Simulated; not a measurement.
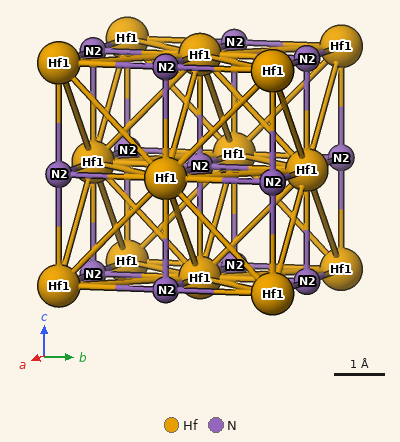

**Figure 1.** The structure as given in the input (ball-and-stick view of the cell 4 times as large as that of the calculation, set on its symmetry axes, seen slightly off an axis; atoms are numbered from 1 in the order of the input).

# Run report: HfN, geometry relaxation

The run: geometry relaxation of HfN (Fm-3m, 2 atoms in the cell). Method and program: DFT r2SCAN, scalar-relativistic, plane waves, PAW, no spin polarisation.

The structure derives from a Materials Project entry. Figures and captions count atoms from 1; the log counts them from 0 in places.

The input:
```yaml
crystal:
  lattice:
    - [0.0, 2.2558601243, 2.2558601243]
    - [2.2558601243, 0.0, 2.2558601243]
    - [2.2558601243, 2.2558601243, 0.0]
  atoms:
    - { symbol: Hf, position: [0.0, 0.0, 0.0] }
    - { symbol: "N", position: [0.5, 0.5, 0.5] }
basis:
  ecutwfc: 500
kpoints:
  mp_grid: { grid: [16, 16, 16] }
hamiltonian:
  xc: r2scan
scf:
  occupations: { method: gaussian, width: 0.1 }
output:
  forces: true
  stress: true
  eigenvalues: true
  write_density: true
  write_potential: true
  elf: true
  volumetric_format: npy
relax:
  adjacent_minimum: "off"
  f_tol: 0.005
  max_steps: 80
  cell: { stress_tol: 0.05 }
```

Machine: 1 thread of Oxide Virtual Turin-like (Zen 5), 32 GiB of memory available, shared host.

Launched with:
```bash
dft run input.yaml --threads 1 --pin off --max-ram 2560MiB --backend cpu --events-out ev --progress --plain --runs-dir out
```

Log:
```
Engine: dft, x86_64-unknown-linux-gnu
Pseudopotentials: kind: paw
Pseudopotential: Hf, paw, valence charge 26, recommended cutoff 500 eV (meta_gga), Hf.paw
Pseudopotential: N, paw, valence charge 5, recommended cutoff 500 eV (meta_gga), N.paw
Functional definition: r2SCAN
  parameter k0 = 0.174
  parameter k1 = 0.065
  parameter a1 = 4.9479
  exchange = r2scan_x(k0 = k0, k1 = k1, a1 = a1)
  correlation = r2scan_c
Crystal: 2 atoms, lattice volume = 22.960 Å³
Basis set: ecut = 500 eV, 561 PW (Γ), exchange–correlation on 96×96×96 points (64 copies of the dense FFT grid, shifted against one another)
Bands: 20, of which v1, the nominal top of the filled ones, is band 16 counted from 1 (15 counted from 0)
Symmetry: 48 space group operations
Space group: Fm-3m (ITA 225), of the structure as read, at distance tolerance 2.8e-5 Å
k-points: 145 of 4096
Non-local potential: Hf, projectors of the file, l = 0: 3, l = 1: 2, l = 2: 2, l = 3: 3
Non-local potential: N, projectors of the file, l = 0: 2, l = 1: 2, l = 2: 1
PAW form: soft (Blöchl's): semilocal exchange-correlation on the pseudo side does not see the compensation charge
PAW frozen core: Hf, regenerated for the run's functional (the file was generated under x = pbe(κ = 0.804, μ = 0.2195149727645171), c = pbe(β = 0.06672455060314922))
PAW frozen core: N, regenerated for the run's functional (the file was generated under x = pbe(κ = 0.804, μ = 0.2195149727645171), c = pbe(β = 0.06672455060314922))
PAW one-centre angular grid: Hf, 974 points (default); XC on 160 Gauss nodes
PAW one-centre angular grid: N, 302 points (default); XC on 160 Gauss nodes
Initial density: superposition of atomic densities (neutral atoms: chi_scale 0, normalization atom), corrected by the library's trained network
Initial wavefunctions: pseudopotential atomic-orbital guess
Functional: x = r2scan, c = r2scan; τ floored in thin density (d = 2e-4 eV/Å³)
SCF iter   1: F=—  HF=-16121.579970 eV  |F-HF|=—  |Δ(HF+E_count)|=         —  Δρ=1.15e-2  dr2=2.64e-2  dr2_τ=1.41e-1  ethr=1.77e-3  ⟨swp⟩=4.4  Hψ=11450  notcnv=0
preconditioner: auto → Kerker (q_TF=auto, 2.868 Å⁻¹)  [metal: Δε(μ)=0.018 eV  Ē_g=20.037 eV  σ=0.100 eV  W_gap=0.10  n_scr=14 (ndim 8)  ℏωp=41.7 eV  f_vac=0.000  D(μ)=0.56/eV (n_scr^D=0)]
SCF iter   2: F=—  HF=-16121.636024 eV  |F-HF|=—  |Δ(HF+E_count)|=   5.61e-2  Δρ=7.59e-3  dr2=1.48e-2  dr2_τ=8.23e-4  ethr=8.52e-5  ⟨swp⟩=2.0  Hψ=6905  notcnv=0  defer=54
SCF iter   3: F=—  HF=-16121.634146 eV  |F-HF|=—  |Δ(HF+E_count)|=   1.88e-3  Δρ=4.83e-3  dr2=4.26e-3  dr2_τ=3.21e-4  ethr=4.78e-5  ⟨swp⟩=2.4  Hψ=4450  notcnv=0  defer=54
SCF iter   4: F=—  HF=-16121.634286 eV  |F-HF|=—  |Δ(HF+E_count)|=   1.40e-4  Δρ=1.82e-3  dr2=7.17e-4  dr2_τ=3.25e-5  ethr=1.37e-5  ⟨swp⟩=1.5  Hψ=3913  notcnv=0  defer=54
SCF iter   5: F=—  HF=-16121.634351 eV  |F-HF|=—  |Δ(HF+E_count)|=   6.55e-5  Δρ=3.63e-4  dr2=2.58e-5  dr2_τ=9.34e-7  ethr=2.31e-6  ⟨swp⟩=2.0  Hψ=4425  notcnv=0  defer=54
SCF iter   6: F=—  HF=-16121.634375 eV  |F-HF|=—  |Δ(HF+E_count)|=   2.38e-5  Δρ=8.70e-5  dr2=1.86e-6  dr2_τ=2.59e-8  ethr=8.32e-8  ⟨swp⟩=2.0  Hψ=4659  notcnv=0  defer=54
SCF iter   7: F=—  HF=-16121.634377 eV  |F-HF|=—  |Δ(HF+E_count)|=   2.19e-6  Δρ=3.79e-5  dr2=3.51e-7  dr2_τ=2.43e-8  ethr=5.99e-9  ⟨swp⟩=2.0  Hψ=5110  notcnv=0  defer=54
SCF iter   8: F=-16121.634377 eV  HF=-16121.634377 eV  |F-HF|=3.78e-9  |Δ(HF+E_count)|=   6.65e-9  Δρ=6.58e-6  dr2=8.28e-9  dr2_τ=1.92e-9  ethr=3.23e-10  ⟨swp⟩=9.9  Hψ=19445  notcnv=0
the search or the solves at the SCF's close seem to have found levels that the self-consistency loop had missed (the run counts 1). By its estimate they hold under 1e-12 electrons; where the run keeps them, the occupations were computed again with them
SCF 1 converged in 8 iterations: F = -16121.634377 eV  dr2 = 8.28e-9
  greatest PAW one-centre occupation: 0.998 electrons in one spin orbital (limit 2), on the Hf atom at site 0 (counted from 0), in its partial waves of l = 3
relax step   1: F+E_penalty+E_count = -16121.63437722 eV  Δ(F+E_penalty+E_count) = +0.000e0 eV  max|allowed force component| = 1.029e-29 eV/Å  Δτ_max = 0.0000 Å  P = +2.605 GPa  Ω = 22.960 Å³  (8 SCF iters, dr2 threshold 1.00e-7 eV, accepted)
Crystal: 2 atoms, lattice volume = 23.282 Å³
Basis set: ecut = 500 eV, 609 PW (Γ), exchange–correlation on 96×96×96 points (64 copies of the dense FFT grid, shifted against one another)
Initial density: handed on by an earlier stage of this run
Initial wavefunctions: those handed on with the density
iter 1 solved again at ethr=9.32e-7 eV; its pass at ethr=3.10e-3 eV (dr2=2.89e-4 eV) is discarded
SCF iter   1: F=—  HF=-16121.630597 eV  |F-HF|=—  |Δ(HF+E_count)|=         —  Δρ=1.18e-3  dr2=2.43e-4  dr2_τ=4.14e-3  ethr=9.32e-7  ⟨swp⟩=2.0  Hψ=15048  notcnv=0
preconditioner: auto → Kerker (q_TF=auto, 2.862 Å⁻¹)  [metal: Δε(μ)=0.008 eV  Ē_g=19.803 eV  σ=0.100 eV  W_gap=0.05  n_scr=14 (ndim 8)  ℏωp=41.4 eV  f_vac=0.000  D(μ)=0.59/eV (n_scr^D=0)]
SCF iter   2: F=—  HF=-16121.635509 eV  |F-HF|=—  |Δ(HF+E_count)|=   4.91e-3  Δρ=1.01e-3  dr2=2.58e-4  dr2_τ=7.18e-6  ethr=7.85e-7  ⟨swp⟩=2.0  Hψ=5166  notcnv=0
SCF iter   3: F=—  HF=-16121.635471 eV  |F-HF|=—  |Δ(HF+E_count)|=   3.79e-5  Δρ=3.39e-4  dr2=2.04e-5  dr2_τ=9.98e-6  ethr=7.85e-7  ⟨swp⟩=2.0  Hψ=4506  notcnv=0
SCF iter   4: F=—  HF=-16121.635481 eV  |F-HF|=—  |Δ(HF+E_count)|=   9.85e-6  Δρ=3.19e-4  dr2=2.77e-5  dr2_τ=1.79e-6  ethr=6.58e-8  ⟨swp⟩=2.0  Hψ=4550  notcnv=0
SCF iter   5: F=—  HF=-16121.635480 eV  |F-HF|=—  |Δ(HF+E_count)|=   7.04e-7  Δρ=9.54e-5  dr2=2.31e-6  dr2_τ=1.21e-7  ethr=6.58e-8  ⟨swp⟩=2.0  Hψ=4561  notcnv=0
SCF iter   6: F=—  HF=-16121.635480 eV  |F-HF|=—  |Δ(HF+E_count)|=   7.66e-8  Δρ=1.05e-4  dr2=3.10e-6  dr2_τ=1.93e-7  ethr=7.44e-9  ⟨swp⟩=2.0  Hψ=4664  notcnv=0
SCF iter   7: F=-16121.635480 eV  HF=-16121.635480 eV  |F-HF|=2.31e-8  |Δ(HF+E_count)|=   6.00e-8  Δρ=1.91e-5  dr2=9.80e-8  dr2_τ=3.27e-9  ethr=6.45e-10  ⟨swp⟩=6.8  Hψ=19598  notcnv=0
SCF 2 converged in 7 iterations: F = -16121.635480 eV  dr2 = 9.80e-8
relax step   2: F+E_penalty+E_count = -16121.63547993 eV  Δ(F+E_penalty+E_count) = -1.103e-3 eV  max|allowed force component| = 3.188e-30 eV/Å  Δτ_max = 0.0000 Å  P = -1.365 GPa  Ω = 23.282 Å³  energy of the carried Pulay correction = -9.636e-5 eV  (7 SCF iters, dr2 threshold 2.00e-7 eV, accepted)
Crystal: 2 atoms, lattice volume = 23.170 Å³
iter 1 solved again at ethr=9.58e-8 eV; its pass at ethr=3.10e-3 eV (dr2=2.97e-5 eV) is discarded
SCF iter   1: F=—  HF=-16121.635404 eV  |F-HF|=—  |Δ(HF+E_count)|=         —  Δρ=3.92e-4  dr2=2.54e-5  dr2_τ=4.88e-4  ethr=9.58e-8  ⟨swp⟩=2.0  Hψ=14816  notcnv=0
preconditioner: auto → Kerker (q_TF=auto, 2.864 Å⁻¹)  [metal: Δε(μ)=0.011 eV  Ē_g=19.816 eV  σ=0.100 eV  W_gap=0.06  n_scr=14 (ndim 8)  ℏωp=41.5 eV  f_vac=0.000  D(μ)=0.58/eV (n_scr^D=0)]
SCF iter   2: F=—  HF=-16121.636002 eV  |F-HF|=—  |Δ(HF+E_count)|=   5.98e-4  Δρ=3.38e-4  dr2=2.85e-5  dr2_τ=8.67e-7  ethr=8.20e-8  ⟨swp⟩=2.0  Hψ=5166  notcnv=0
SCF iter   3: F=—  HF=-16121.635998 eV  |F-HF|=—  |Δ(HF+E_count)|=   4.56e-6  Δρ=1.15e-4  dr2=2.57e-6  dr2_τ=9.28e-7  ethr=8.20e-8  ⟨swp⟩=2.0  Hψ=4478  notcnv=0
SCF iter   4: F=—  HF=-16121.635999 eV  |F-HF|=—  |Δ(HF+E_count)|=   1.55e-6  Δρ=1.05e-4  dr2=2.93e-6  dr2_τ=1.90e-7  ethr=8.30e-9  ⟨swp⟩=2.1  Hψ=4455  notcnv=0
SCF iter   5: F=—  HF=-16121.635999 eV  |F-HF|=—  |Δ(HF+E_count)|=   6.23e-8  Δρ=2.87e-5  dr2=2.05e-7  dr2_τ=9.76e-9  ethr=8.30e-9  ⟨swp⟩=2.0  Hψ=4551  notcnv=0
SCF iter   6: F=—  HF=-16121.635999 eV  |F-HF|=—  |Δ(HF+E_count)|=   6.93e-8  Δρ=3.87e-5  dr2=4.22e-7  dr2_τ=2.66e-8  ethr=6.45e-10  ⟨swp⟩=8.1  Hψ=17891  notcnv=0
SCF iter   7: F=-16121.635999 eV  HF=-16121.635999 eV  |F-HF|=1.62e-8  |Δ(HF+E_count)|=   2.22e-8  Δρ=1.10e-5  dr2=3.56e-8  dr2_τ=1.66e-9  ethr=6.45e-10  ⟨swp⟩=6.1  Hψ=18500  notcnv=0
SCF 3 converged in 7 iterations: F = -16121.635999 eV  dr2 = 3.56e-8
relax step   3: F+E_penalty+E_count = -16121.63599920 eV  Δ(F+E_penalty+E_count) = -5.193e-4 eV  max|allowed force component| = 2.547e-30 eV/Å  Δτ_max = 0.0000 Å  P = -0.020 GPa  Ω = 23.170 Å³  energy of the carried Pulay correction = -6.307e-5 eV  (7 SCF iters, dr2 threshold 2.00e-7 eV, accepted)
Initial wavefunctions: pseudopotential atomic-orbital guess (no wavefunctions were taken with the density)
iter 1 solved again at ethr=6.87e-9 eV; its pass at ethr=3.10e-3 eV (dr2=2.13e-6 eV) is discarded
SCF iter   1: F=—  HF=-16121.636063 eV  |F-HF|=—  |Δ(HF+E_count)|=         —  Δρ=2.96e-5  dr2=4.79e-8  dr2_τ=2.55e-8  ethr=6.87e-9  ⟨swp⟩=3.1  Hψ=20697  notcnv=0
preconditioner: auto → Kerker (q_TF=auto, 2.864 Å⁻¹)  [metal: Δε(μ)=0.010 eV  Ē_g=19.819 eV  σ=0.100 eV  W_gap=0.06  n_scr=14 (ndim 8)  ℏωp=41.5 eV  f_vac=0.000  D(μ)=0.59/eV (n_scr^D=0)]
SCF iter   2: F=—  HF=-16121.636063 eV  |F-HF|=—  |Δ(HF+E_count)|=   3.68e-7  Δρ=1.54e-5  dr2=1.17e-8  dr2_τ=1.04e-8  ethr=1.54e-10  ⟨swp⟩=2.0  Hψ=3988  notcnv=0
SCF iter   3: F=—  HF=-16121.636063 eV  |F-HF|=—  |Δ(HF+E_count)|=   1.65e-7  Δρ=2.43e-6  dr2=1.03e-9  dr2_τ=1.32e-10  ethr=3.76e-11  ⟨swp⟩=2.0  Hψ=4655  notcnv=0
SCF iter   4: F=—  HF=-16121.636063 eV  |F-HF|=—  |Δ(HF+E_count)|=  9.00e-10  Δρ=1.06e-6  dr2=2.02e-10  dr2_τ=2.77e-11  ethr=3.31e-12  ⟨swp⟩=2.0  Hψ=4987  notcnv=0
SCF iter   5: F=—  HF=-16121.636063 eV  |F-HF|=—  |Δ(HF+E_count)|=  1.82e-12  Δρ=8.39e-7  dr2=6.57e-11  dr2_τ=2.64e-11  ethr=1.00e-12  ⟨swp⟩=2.0  Hψ=4511  notcnv=0
SCF iter   6: F=-16121.636063 eV  HF=-16121.636063 eV  |F-HF|=3.64e-12  |Δ(HF+E_count)|=  4.77e-10  Δρ=1.71e-7  dr2=4.77e-12  dr2_τ=5.11e-13  ethr=1.00e-12  ⟨swp⟩=4.9  Hψ=13862  notcnv=0
SCF 4 converged in 6 iterations: F = -16121.636063 eV  dr2 = 4.77e-12
relax step   4: F+E_penalty+E_count = -16121.63606333 eV  Δ(F+E_penalty+E_count) = -6.413e-5 eV  max|allowed force component| = 2.777e-30 eV/Å  Δτ_max = 0.0000 Å  P = -0.021 GPa  Ω = 23.170 Å³  stress off target by 2.13e-2 GPa  SCF on the basis re-selected at this cell (its energy is not comparable with the rows above)  (6 SCF iters)
```

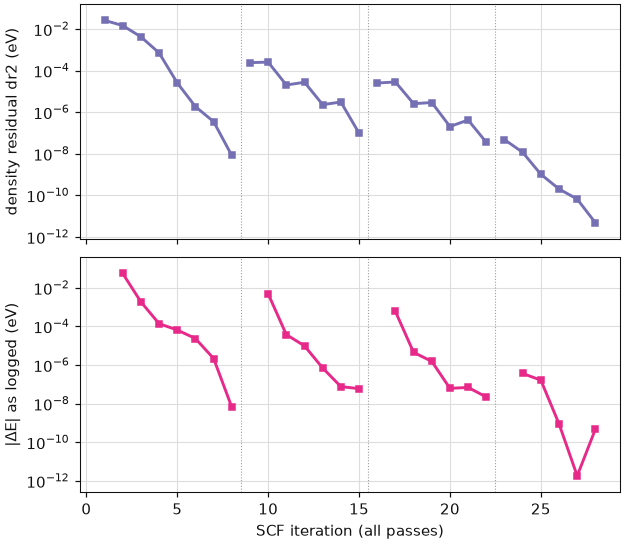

**Figure 2.** Convergence of the self-consistent field: density residual dr2 and size of the energy change against the SCF iteration. The dotted lines part the SCF passes of the relaxation: geometry steps, rejected trials and re-solves on a re-selected basis. The passes take 8, 7, 7 and 6 iterations.

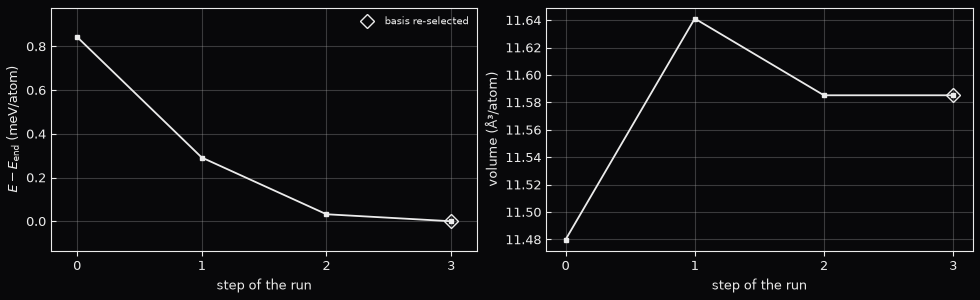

**Figure 3.** Progress of the relaxation, step by step (the first geometry is step 0 here and step 1 in the log). No atom moves by more than 0.005 Å relative to the cell. Cell: a = b = c 4.512 → 4.525 Å (+0.3 %). Volume +0.9 %. Among the contacts that change: Hf1–Hf1 3.190 → 3.200 Å, Hf1–N2 2.256 → 2.263 Å. The space group stays Fm-3m (No. 225). Over 2 geometry steps the energy falls by 0.8 meV per atom. All forces vanish by symmetry, so only the cell relaxes. The pressure goes from 2.60 to −0.02 GPa. A last SCF at the same geometry on a re-selected plane-wave basis shifts the energy by next to nothing (0.0 meV per atom). (Atoms are counted from 1 in the order of the input.)

```
basis re-selected at this cell: Δ(F+E_penalty+E_count) = -6.413e-5 eV, ΔP = -0.001 GPa vs the last step (what re-selecting the basis moved, of the pressure what is left beyond the Pulay correction that the steps carried, after the strain that the cell walked since its last selection, with what the two solves' SCF thresholds leave and, on support functions, any second-order correction that the steps lacked; it is no measure of the basis error at this ecutwfc). This SCF's stress stands 2.13e-2 GPa from its target on what of the cell is left free (relax.cell.stress_tol is 5.00e-2 GPa) and its largest allowed force component is 2.78e-30 eV/Å (relax.f_tol is 5.00e-3 eV/Å): within both
SCF converged after 6 iterations
Free energy (F): -16121.636063 eV
Harris-Foulkes:  -16121.636063 eV  (|F-HF|=3.64e-12)
Internal energy: -16121.633137 eV  (E = F + TS)
E sigma→0 (E₀):  -16121.634600 eV
Entropy (-TS):   -0.002927 eV (-1.463 meV/atom)
Fermi energy:    23.923677 eV
--- Per-component energies (eV) ---
  E_band       = 159.217378
  E_kinetic    = 557.970214
  E_local      = -4737.032754  (includes V_loc(G=0)·N_el)
  E_nonlocal   = -1203.306739
  E_hartree    = 2250.096099
  E_xc         = -344.758419
  E_vxc        = -380.119046  (∫ρ·V_xc dr)
  E_paw        = -7080.820068  (= ΣΔE_a)
  E_vpaw       = 1402.313000  (= ΣTr[D̂ρ^β])
  E_aug_tail   = 0.000016  (compensation charges beyond the density's cutoff)
  E_vtau       = 19.200550  (kinetic-family band-sum trace: ∫τ·v_τ [+ j·A + Jᵃ·Aᵃ] dr)
  E_ewald      = -5564.073444
  E_core_change = 0.291957  (= ΣΔE_core)
  E_smearing   = -0.002927  (= −TS)
  E_closure    = -0.000000  (closes the sum)
  Σ components = -16121.636063   (vs F -16121.636063, Δ=0.00e0)
--- Forces (eV/Å), atoms counted from 1 ---
  atom   1  Hf    -0.00000000    -0.00000000     0.00000000
  atom   2  N      0.00000000    -0.00000000    -0.00000000
  max |Σ_I F_I| component: 3.91e-30 eV/Å
--- Stress (GPa, compression-positive) ---
       -0.021337      -0.000000      -0.000000
       -0.000000      -0.021337      -0.000000
       -0.000000       0.000000      -0.021337
  P = ⅓ Tr σ = -0.0213 GPa (-0.213 kbar)
--- Band table (eV; the first three rows and the last of 145) ---
  k-point 0: bands = ["-40.8398", "-8.5825", "-8.5825", "-8.5825", "5.2386", "10.7465", "10.7465", "10.7465", "10.7838", "10.8843", "10.8843", "10.8843", "20.5944", "20.5944", "20.5944", "23.5628", "23.5628", "23.5628", "25.8980", "25.9293"]
  k-point 1: bands = ["-40.8374", "-8.6227", "-8.5856", "-8.5856", "5.3262", "10.7476", "10.7500", "10.7500", "10.7858", "10.8816", "10.8816", "10.8845", "20.1939", "20.3568", "20.3568", "23.6768", "23.6997", "23.6997", "26.1917", "26.2363"]
  k-point 2: bands = ["-40.8307", "-8.7353", "-8.5945", "-8.5945", "5.5770", "10.7518", "10.7601", "10.7601", "10.7915", "10.8738", "10.8738", "10.8848", "19.2796", "19.7980", "19.7980", "23.8845", "24.0618", "24.0618", "26.9461", "27.0404"]
  k-point 144: bands = ["-40.7572", "-9.1276", "-9.1276", "-8.9266", "6.8436", "10.8017", "10.8146", "10.8146", "10.8388", "10.8388", "10.8609", "10.8993", "17.3676", "18.0029", "18.0029", "25.0572", "25.0572", "29.4347", "29.5010", "30.2882"]
--- Relaxed structure (3 steps of the walk, 3 accepted, 1 SCFs on fresh bases) ---
  F+E_penalty+E_count = -16121.63606333 eV   max|allowed force component| = 2.777e-30 eV/Å   (the final SCF, on the basis selected at the relaxed cell)
  cell:  # Å, volume = 23.1703 Å³
    - [1.910764512335846e-34, 2.2627375552316864, 2.2627375552316864]
    - [2.2627375552316864, 4.2036819271388605e-34, 2.2627375552316864]
    - [2.2627375552316864, 2.2627375552316864, 7.897826650988163e-34]
  atoms:
    - { symbol: Hf, position: [1.1116475063091867e-36, -2.8902835163993268e-36, -3.334942518923164e-36] }
    - { symbol: N, position: [0.5, 0.5, 0.5] }
```

Trajectory as extended XYZ (Å, eV, eV/Å), 4 frames, from step=1 to step=4:
```
2
Lattice="0.0000 2.2559 2.2559 2.2559 0.0000 2.2559 2.2559 2.2559 0.0000" Properties=species:S:1:pos:R:3:forces:R:3 step=1 energy=-16121.63438 pressure_GPa=2.60
Hf    0.0000    0.0000    0.0000    0.0000   0.0000   0.0000
N     2.2559    2.2559    2.2559    0.0000   0.0000   0.0000
2
Lattice="0.0000 2.2664 2.2664 2.2664 0.0000 2.2664 2.2664 2.2664 0.0000" Properties=species:S:1:pos:R:3:forces:R:3 step=2 energy=-16121.63548 pressure_GPa=-1.37
Hf    0.0000    0.0000    0.0000    0.0000   0.0000   0.0000
N     2.2664    2.2664    2.2664    0.0000   0.0000   0.0000
2
Lattice="0.0000 2.2627 2.2627 2.2627 0.0000 2.2627 2.2627 2.2627 0.0000" Properties=species:S:1:pos:R:3:forces:R:3 step=3 energy=-16121.63600 pressure_GPa=-0.02
Hf    0.0000    0.0000    0.0000    0.0000   0.0000   0.0000
N     2.2627    2.2627    2.2627    0.0000   0.0000   0.0000
2
Lattice="0.0000 2.2627 2.2627 2.2627 0.0000 2.2627 2.2627 2.2627 0.0000" Properties=species:S:1:pos:R:3:forces:R:3 step=4 energy=-16121.63606 pressure_GPa=-0.02
Hf    0.0000    0.0000    0.0000    0.0000   0.0000   0.0000
N     2.2627    2.2627    2.2627    0.0000   0.0000   0.0000
```

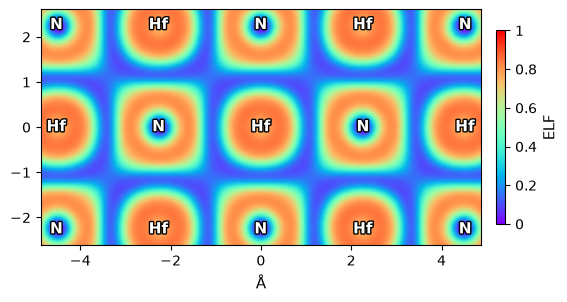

**Figure 4.** ELF on the (001) plane of the conventional cell. The section cuts through Hf and N sites. Hf–N (2.26 Å): the ELF is about 0.15 at the midpoint (no shared pair; the contact is polar). Hf–Hf (3.20 Å): the ELF is about 0.15 at the midpoint; no shared electron pair. The strong features right at Hf lie inside the PAW spheres (semicore, d or f shells) and say nothing about bonding. The fields are those of the smooth PAW valence density.

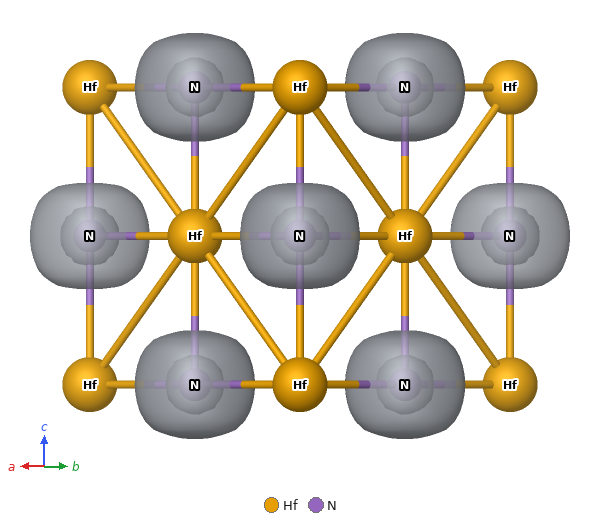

**Figure 5.** Isosurface of the electron localisation function at 0.7 (grey), seen along [110]. Core shells and regions of very low density are left out. Sticks mark near contacts. The outline is the cell set on symmetry axes. Values along some short contacts: Hf–N (2.26 Å): the ELF is about 0.15 at the midpoint; a polar contact without a shared pair, in a metal. Hf–Hf (3.20 Å): the ELF is about 0.15 at the midpoint (no shared electron pair).

Summary:

- outcome: converged
- space group (tolerance 0.01 Å): Fm-3m (225)
- electrons treated: 31
- free energy: −16121.6361 eV
- Fermi energy: 23.924 eV
- gap on the k-point mesh: none (metallic)
- pressure: −0.02 GPa
- final volume: 23.17 Å³
- largest force (length of the vector) at the end: under 0.001 eV/Å
- final cell: a = 3.200 Å, b = 3.200 Å, c = 3.200 Å, α = 60.00°, β = 60.00°, γ = 60.00°
- wall time: 17 s
- peak memory: 0.5 GiB

Remarks:

Spin–orbit coupling is left out, which matters for Hf. The cell holds an odd number of electrons but the run has no spin polarisation.
